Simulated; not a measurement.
PtSe2 and related structures: several calculations on one system

### Relaxation

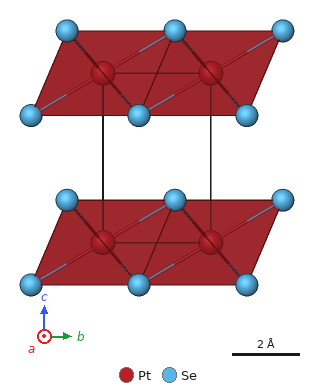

Starting structure of a crystal of PtSe2 (set up in P-3m1). A polyhedral model of the cell of the calculation, seen along the a axis.

Level of theory: DFT PBEsol, scalar-relativistic, plane waves, PAW.

Input file:
```yaml
crystal:
  lattice:
    - [3.7240006046, 0.0, 0.0]
    - [-1.8620003023, 3.2250791273, 0.0]
    - [0.0, 0.0, 5.062]
  atoms:
    - { symbol: Pt, position: [0.0, 0.0, 0.0] }
    - { symbol: Se, position: [0.3333333333, 0.6666666667, 0.25] }
    - { symbol: Se, position: [0.6666666667, 0.3333333333, 0.75] }
basis:
  ecutwfc: 420
kpoints:
  mp_grid: { grid: [12, 12, 8] }
hamiltonian:
  xc: pbesol
scf:
  occupations: { method: gaussian, width: 0.1 }
output:
  forces: true
  stress: true
  eigenvalues: true
  write_density: true
  write_potential: true
  elf: true
  volumetric_format: npy
relax:
  adjacent_minimum: "off"
  f_tol: 0.005
  max_steps: 80
  cell: { stress_tol: 0.05 }
```

Command:
```bash
dft run input.yaml --threads 4 --pin off --max-ram 10240MiB --backend cpu --events-out ev --progress --plain --runs-dir out
```

**Where does the relaxation end?**

Over 4 accepted moves (5 points after the start) the energy falls by 19.0 meV per cell of the calculation. Largest force component: 0.3 eV/Å at the start, 0.0014 eV/Å at the end. Pressure: 2.13 GPa at the start and −0.02 GPa at the end. The SCF was repeated once at an unchanged geometry on a basis and grid sized afresh for the cell, which shifted the energy by 0.2 meV per cell of the calculation at most. The largest moves relative to the cell, 0.052 Å, are those of Se2 and Se3. Se2 goes along +c. Pt stays in place. Cell: a = b 3.724 → 3.761 Å (+1.0 %), c 5.062 → 4.863 Å (−3.9 %). Volume −2.0 %. Some distances before and after: Pt1–Se2 2.495 → 2.514 Å. The space group stays P-3m1 (No. 164).

After the run, drawn alike:

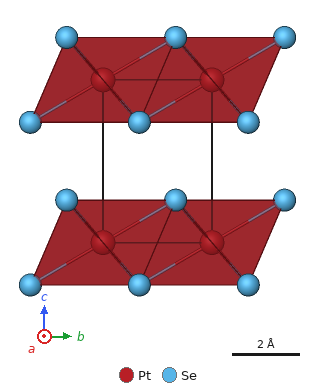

Limits of the set-up: without a dispersion correction the spacing of layers or molecules that only dispersion holds together is unreliable.

### Relaxation

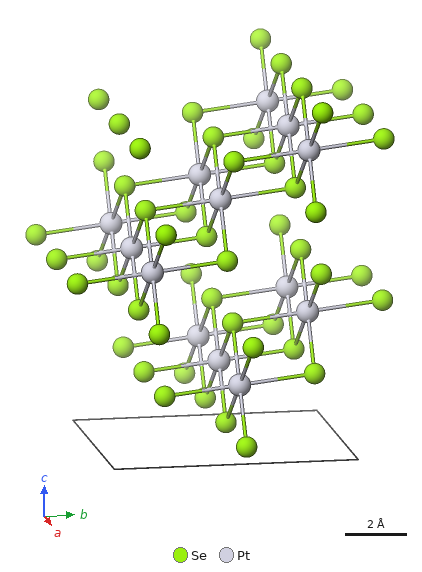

Starting structure of a slab of composition Pt$_{5}$Se$_{12}$ (cut from the P-3m1 phase). A ball-and-stick model of the 2 × 1 repeat of the cell, outlined in the plane, without the vacuum (origin shifted), seen slightly off an axis.

Case: (1 0 2) slab, atoms relaxed. The slab is the (1 0 2) face of PtSe2.

The calculation used DFT PBEsol, scalar-relativistic, plane waves, PAW.

Input
```yaml
crystal:
  lattice:
    - [3.7607248992, 0.0, 0.0]
    - [0.0, 8.1290185437, 0.0]
    - [0.0, 0.0, 26.1245932298]
  atoms:
    - { symbol: Se, position: [0.0, 0.3073275223, 0.2870858097] }
    - { symbol: Se, position: [0.5, 0.0137117495, 0.3399934553] }
    - { symbol: Pt, position: [0.5, 0.3210392717, 0.350831706] }
    - { symbol: Se, position: [0.5, 0.628366794, 0.3616699567] }
    - { symbol: Se, position: [0.0, 0.3347510212, 0.4145776023] }
    - { symbol: Pt, position: [0.0, 0.6420785435, 0.425415853] }
    - { symbol: Se, position: [0.0, 0.9494060657, 0.4362541037] }
    - { symbol: Se, position: [0.5, 0.655790293, 0.4891617493] }
    - { symbol: Pt, position: [0.5, 0.9631178152, 0.5] }
    - { symbol: Se, position: [0.5, 0.2704453375, 0.5108382507] }
    - { symbol: Se, position: [0.0, 0.9768295647, 0.5637458963] }
    - { symbol: Pt, position: [0.0, 0.284157087, 0.574584147] }
    - { symbol: Se, position: [0.0, 0.5914846092, 0.5854223977] }
    - { symbol: Se, position: [0.5, 0.2978688365, 0.6383300433] }
    - { symbol: Pt, position: [0.5, 0.6051963587, 0.649168294] }
    - { symbol: Se, position: [0.5, 0.912523881, 0.6600065447] }
    - { symbol: Se, position: [0.0, 0.6189081082, 0.7129141903] }
basis:
  ecutwfc: 420
kpoints:
  mp_grid: { grid: [9, 5, 1] }
hamiltonian:
  xc: pbesol
scf:
  occupations: { method: gaussian, width: 0.1 }
output:
  forces: true
  eigenvalues: true
relax:
  adjacent_minimum: "off"
  f_tol: 0.02
  max_steps: 60
efield:
  axis: 3
  dipole_correction: true
  ramp_width: 0.04
```

Launched with:
```bash
dft run input.yaml --threads 4 --pin off --max-ram 10240MiB --backend cpu --events-out ev --progress --plain --runs-dir out
```

Where does the relaxation end?

The largest moves, 0.62 Å, are those of Se1 and Se17. Se1 goes at 57° to the normal (+c side). Largest moves by element: Se 0.62 Å, Pt 0.30 Å. The cell stays as it was. Among the contacts that change: Se7–Se11 3.338 → 3.855 Å, Se11–Se16 3.183 → 2.679 Å, Pt9–Se11 2.514 → 2.693 Å, Pt15–Se16 2.514 → 2.415 Å. Bond angles that change, for instance: Se7–Pt9–Se7 96.8° → 88.6°, Pt9–Se7–Pt9 96.8° → 88.6°, Se7–Pt9–Se11 83.2° → 91.4°. Over 7 accepted moves (8 points after the start) the energy falls by 0.757 eV per cell of the calculation. Largest force component: 0.66 eV/Å at the start, 0.017 eV/Å at the end. 1 step only repeated the SCF at the same geometry. Cost: 5.3 min on 4 threads of Intel(R) Xeon(R) 6975P-C (Granite Rapids), on a shared host, peak memory 3.5 GiB.

History of the run:

| step | E − E(0), meV/atom | largest force component, eV/Å | note |
| --- | --- | --- | --- |
| 0 | 0.00 | 0.6627 |  |
| 1 | -15.32 | 0.3437 |  |
| 2 | -29.45 | 0.3869 |  |
| 3 | -36.85 | 0.4006 |  |
| 4 | -43.24 | 0.3192 |  |
| 5 | -44.28 | 0.1070 |  |
| 6 | -44.29 | 0.0839 |  |
| 7 | -44.54 | 0.0174 |  |
| 8 | -44.54 | 0.0174 | same geometry, SCF repeated |

The end point in the same view:

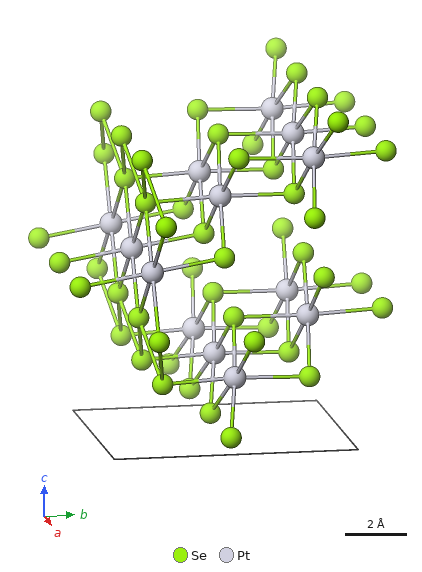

### A change

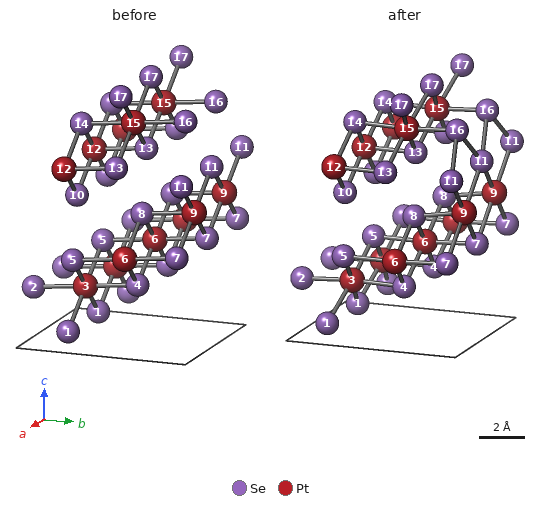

Left: a (1 0 2) slab of PtSe$_{2}$ as cut from the relaxed bulk. Right: the same structure after one change, at the same scale. The picture is a ball-and-stick view of the 2 × 1 repeat of the cell, outlined in the plane, without the vacuum, seen slightly off an axis.

Method: DFT PBEsol, scalar-relativistic, plane waves, PAW. Settings: plane-wave cutoff 420 eV; occupations gaussian; smearing width 0.1 eV; no spin polarisation. The k-mesh is chosen for each cell (9×5×17, 9×5×1).

The atoms of the slab are relaxed at the bulk's in-plane cell.

### And its effect?

The slab isn't stoichiometric; relaxing it gains 0.203 J/m². The top spacing, between the Se and Se planes, goes from 1.38 to 1.45 Å (+5.2 %), the bottom one (Se to Se) from 1.38 to 1.45 Å (+5.2 %). The cell stays as it was. The largest moves relative to the structure's centre, 0.62 Å, are those of Se1 and Se17. Se17 goes at 57° to the normal (−c side). By element the largest moves are Se 0.62 Å, Pt 0.30 Å. Near-neighbour distances before and after: Se–Se 3.183 → 2.678 Å, Pt–Se 2.514 → 2.415 to 2.693 Å.
